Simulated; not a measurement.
# Field-gradient calculation of Li$_{2}$O

System: Li$_{2}$O (Fm-3m, 3 atoms in the cell).
Method: DFT, PBE, all-electron PAW with datasets made for the crystal, scalar-relativistic, no spin polarisation.

The structure derives from an entry of the Crystallography Open Database. Its volume is 0.94 times that of the source entry. It belongs to a series of runs on one base structure; here: volume scaled by 0.9405, crystal datasets. Figures and captions count atoms from 1; the log counts them from 0 in places.

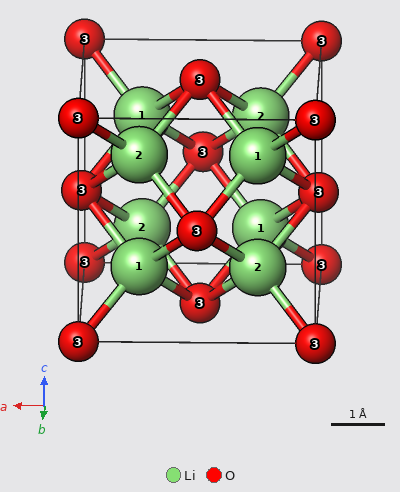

The structure (ball-and-stick view of the cell 4 times as large as that of the calculation, set on its symmetry axes, seen at an oblique angle; atoms are numbered from 1 in the order of the input).

### Input file
```yaml
crystal:
  lattice:
    - [0.0, 2.2627551736, 2.2627551736]
    - [2.2627551736, 0.0, 2.2627551736]
    - [2.2627551736, 2.2627551736, 0.0]
  atoms:
    - { symbol: Li, position: [0.25, 0.25, 0.25] }
    - { symbol: Li, position: [0.75, 0.75, 0.75] }
    - { symbol: O, position: [0.0, 0.0, 0.0] }
kpoints:
  mp_grid: { grid: [9, 9, 9] }
scf:
  occupations: { method: fermi_dirac, width: 0.03 }
hamiltonian:
  xc: pbe
  pseudopotentials: { kind: all_electron, datasets: crystal }
output:
  forces: true
  stress: true
  eigenvalues: true
  efg: { contact_densities: true }
```

Machine: 1 thread of Intel Xeon @ 2.70GHz, 189 GiB of memory available, shared host.

Launch command:
```bash
dft run input.yaml --threads 1 --pin off --max-ram 4096MiB --backend cpu --events-out ev --progress --plain --runs-dir out
```

### Log
```
hamiltonian.pseudopotentials.datasets: crystal makes datasets for this crystal and solves the spheres of its atoms anew in each pass: cutoff 400.0 eV, the density's 2400.0 eV; recipe 75e31d14588e.33, for an error of 0.50 meV an atom under PBE, 1.5 meV for the cell; an energy difference from a run of another recipe may be off by several times the error for the cell, under r2SCAN by more, where some 0.1 meV an atom stays at smaller errors; Li in spheres of 0.947 Å, 1 of its electrons in bands, 2 on its site; O in spheres of 1.005 Å, 6 of its electrons in bands; only band paths and densities of states list, in semicore columns, the levels of the semicore shells that are solved separately: 1s of Li
Engine: dft, x86_64-unknown-linux-gnu
Pseudopotentials: kind: all_electron
Pseudopotential: Li, paw, valence charge 3, recommended cutoff 400 eV (normal), crystal/all_electron/pbe/scalar/gaussian/Li, Koelling and Harmon's equation, gaussian nucleus
Pseudopotential: O, paw, valence charge 6, recommended cutoff 400 eV (normal), crystal/all_electron/pbe/scalar/gaussian/O, Koelling and Harmon's equation, gaussian nucleus
Functional definition: PBE
  parameter kappa = 0.804
  parameter beta = 0.06672455060314922
  exchange = pbe_x(kappa = kappa, mu = beta*pi^2/3)
  correlation = pbe_c(beta = beta)
Crystal: 3 atoms, lattice volume = 23.171 Å³
Basis set: ecut = 400 eV, 411 PW (Γ), exchange–correlation on 54×54×54 points (8 copies of the dense FFT grid, shifted against one another)
Bands: 8, of which v1, the nominal top of the filled ones, is band 4 counted from 1 (3 counted from 0)
Symmetry: 48 space group operations
Space group: Fm-3m (ITA 225), of the structure as read, at distance tolerance 2.9e-5 Å
k-points: 35 of 729
Non-local potential: Li, projectors of the file, l = 0: 1, l = 1: 1
Non-local potential: O, projectors of the file, l = 0: 1, l = 1: 2
PAW form: soft (Blöchl's): semilocal exchange-correlation on the pseudo side does not see the compensation charge
PAW one-centre angular grid: Li, 110 points (default); XC on its mesh's 1997 points in the sphere
PAW one-centre angular grid: O, 110 points (default); XC on its mesh's 1947 points in the sphere
Initial density: superposition of atomic densities (neutral atoms: chi_scale 0, normalization atom)
Initial wavefunctions: pseudopotential atomic-orbital guess
Functional: x = pbe(κ = 0.804, μ = 0.2195149727645171), c = pbe(β = 0.06672455060314922)
iter 1 solved again at ethr=6.39e-2 eV; its pass at ethr=1.00e-1 eV (dr2=5.11e0 eV) is discarded
SCF iter   1: F=—  HF=-2462.515929 eV  |F-HF|=—  |Δ(HF+E_count)|=         —  Δρ=1.53e-1  dr2=6.08e0  ethr=6.39e-2  ⟨swp⟩=2.8  Hψ=1831  notcnv=0
preconditioner: auto → none  [insulator: Δε(μ)=7.753 eV  Ē_g=18.258 eV  σ=0.030 eV  W_gap=1.00  n_scr=0 (ndim 8)  ℏωp=21.8 eV  f_vac=0.000  D(μ)=0.00/eV (n_scr^D=0)  ε∞_Penn≈2.4]
SCF iter   2: F=—  HF=-2461.302717 eV  |F-HF|=—  |Δ(HF+E_count)|=    1.21e0  Δρ=1.13e-1  dr2=1.80e0  ethr=6.39e-2  ⟨swp⟩=3.0  Hψ=733  notcnv=0
iter 3 solved again at ethr=1.10e-3 eV; its pass at ethr=2.26e-2 eV (dr2=8.84e-2 eV) is discarded
SCF iter   3: F=—  HF=-2460.787004 eV  |F-HF|=—  |Δ(HF+E_count)|=   5.16e-1  Δρ=1.99e-2  dr2=9.11e-2  ethr=1.10e-3  ⟨swp⟩=2.2  Hψ=1347  notcnv=0  defer=1
SCF iter   4: F=—  HF=-2460.778827 eV  |F-HF|=—  |Δ(HF+E_count)|=   8.18e-3  Δρ=1.83e-3  dr2=7.03e-4  ethr=1.10e-3  ⟨swp⟩=2.1  Hψ=562  notcnv=0  defer=1
SCF iter   5: F=—  HF=-2460.779452 eV  |F-HF|=—  |Δ(HF+E_count)|=   6.25e-4  Δρ=4.71e-4  dr2=2.35e-5  ethr=8.78e-6  ⟨swp⟩=2.9  Hψ=741  notcnv=0  defer=3
SCF iter   6: F=—  HF=-2460.779423 eV  |F-HF|=—  |Δ(HF+E_count)|=   2.89e-5  Δρ=1.86e-4  dr2=3.93e-6  ethr=2.94e-7  ⟨swp⟩=3.1  Hψ=518  notcnv=0  defer=1
SCF iter   7: F=—  HF=-2460.779421 eV  |F-HF|=—  |Δ(HF+E_count)|=   2.06e-6  Δρ=4.12e-5  dr2=3.93e-7  ethr=4.91e-8  ⟨swp⟩=3.1  Hψ=518  notcnv=0  defer=1
SCF iter   8: F=-2460.779421 eV  HF=-2460.779421 eV  |F-HF|=5.63e-9  |Δ(HF+E_count)|=   8.73e-8  Δρ=6.51e-6  dr2=6.83e-9  ethr=4.92e-9  ⟨swp⟩=3.0  Hψ=512  notcnv=0  defer=1
SCF 1 converged in 8 iterations: F = -2460.779410 eV  dr2 = 6.83e-9
  Residual-converged pass: ⟨swp⟩=4.9  Hψ=707  notcnv=0  max |occ|·‖R‖ = 6.4e-6 eV (tolerance 6.5e-6 eV)  dr2=6.57e-9  dr2_onsite=3.68e-9  max |Δocc| = 0.0e0
  greatest PAW one-centre occupation: 0.837 electrons in one spin orbital (limit 2), on the O atom at site 2 (counted from 0), in its partial waves of l = 0
```

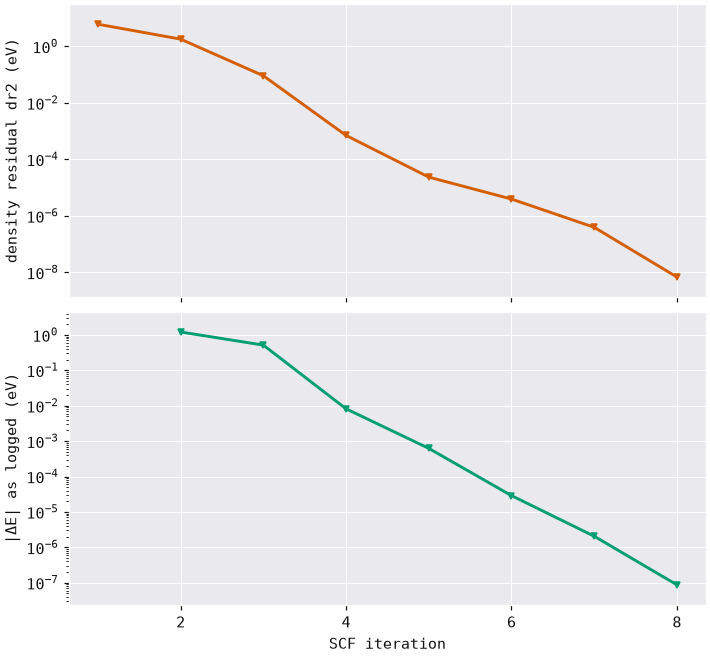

Convergence of the self-consistent field: density residual dr2 and size of the energy change against the SCF iteration. The residual falls at every step.

```
SCF converged after 8 iterations
Free energy (F): -2460.779410 eV
Harris-Foulkes:  -2460.779410 eV  (|F-HF|=5.63e-9)
Internal energy: -2460.779410 eV  (E = F + TS)
E sigma→0 (E₀):  -2460.779410 eV
Past the cutoff: the bands carry plane waves up to 1.75 times it, of which those up to 1.5 times it add -0.000141 eV an atom, each by itself; the spheres take 0.000126 eV an atom off the energy for waves past 1.75 times it
By the cutoff:   a pressure is off by up to 0.010 GPa (1.2 times the spheres' own share and the shells' term, over an atom's volume, and 0.004 GPa: a bound that held against runs at twice the plane waves)
Past the cutoffs: a stress includes 0.0045 GPa for waves and charges beyond them, in addition to the slope of what the spheres take
In the spheres:  the bands' charges fall short by 4.3e-6 e at most (sound up to 1e-3), those of shells solved beside the bands by 4.6e-7 e (sound up to 5e-4)
Fermi energy:    5.803368 eV
--- Per-component energies (eV) ---
  E_band       = -12.849580
  E_kinetic    = 140.171741
  E_local      = -543.677585  (includes V_loc(G=0)·N_el)
  E_nonlocal   = -17.850380
  E_hartree    = 177.212711
  E_xc         = -76.405427
  E_vxc        = -99.397072  (∫ρ·V_xc dr)
  E_paw        = -2528.498507  (= ΣΔE_a)
  E_vpaw       = -751.747648  (= ΣTr[D̂ρ^β])
  E_ewald      = -516.956008
  E_smearing   = -0.000000  (= −TS)
  E_closure    = 905.224046  (closes the sum)
  Σ components = -2460.779410   (vs F -2460.779410, Δ=0.00e0)
  The terms above E_closure are by the made datasets' own strengths, without shells solved beside the bands.
--- Forces (eV/Å), atoms counted from 1 ---
  atom   1  Li    -0.00000000    -0.00000000     0.00000000
  atom   2  Li    -0.00000000    -0.00000000    -0.00000000
  atom   3  O     -0.00000000     0.00000000     0.00000000
  max |Σ_I F_I| component: 7.40e-17 eV/Å
--- Stress (GPa, compression-positive) ---
        5.820211       0.000000      -0.000000
        0.000000       5.820211      -0.000000
       -0.000000       0.000000       5.820211
  P = ⅓ Tr σ = 5.8202 GPa (58.202 kbar)
  It holds what live shells' own plane waves past their cutoff add
--- PAW observables at the nuclei: V_zz in 10²¹ V/m², potentials from the cell's mean, atoms counted from 1 ---
  atom   1  Li V_zz =    +0.000000   η = 0.0000   by run symmetry: forbidden
            electrostatic potential = -167.749519 V   contact ρ = 94.799288 e/Å³
  atom   2  Li V_zz =    +0.000000   η = 0.0000   by run symmetry: forbidden
            electrostatic potential = -167.749519 V   contact ρ = 94.799288 e/Å³
  atom   3  O  V_zz =    -0.000000   η = 0.0000   by run symmetry: forbidden
            electrostatic potential = -619.892801 V   contact ρ = 2155.274266 e/Å³
--- Band table (eV; the first three rows and the last of 35) ---
  k-point 0: bands = ["-12.3421", "3.1939", "3.1939", "3.1939", "8.9238", "15.4837"]
  k-point 1: bands = ["-12.3186", "2.7634", "3.1315", "3.1315", "9.2536", "15.5361"]
  k-point 2: bands = ["-12.2562", "1.8163", "2.9817", "2.9817", "10.0760", "15.4807"]
  k-point 34: bands = ["-12.0684", "1.1118", "1.6714", "1.8001", "10.5780", "14.2150"]
```

### Summary

```json
{"quantity": "outcome", "value": "converged"}
{"quantity": "space group (tolerance 0.01 Å)", "value": "Fm-3m (225)"}
{"quantity": "electrons in bands (core shells apart)", "value": "8"}
{"quantity": "free energy", "value": "−2460.7794 eV"}
{"quantity": "Fermi energy", "value": "5.803 eV"}
{"quantity": "gap on the k-point mesh", "value": "5.22 eV"}
{"quantity": "pressure", "value": "5.82 GPa"}
{"quantity": "field gradient V_zz (10²¹ V/m²)", "value": "zero at all sites"}
{"quantity": "largest force (length of the vector)", "value": "under 0.001 eV/Å"}
{"quantity": "wall time", "value": "4.3 s"}
{"quantity": "peak memory", "value": "0.4 GiB"}
```

### Notes

The cell is under a pressure of 5.8 GPa at this level, so it is not at its equilibrium volume.
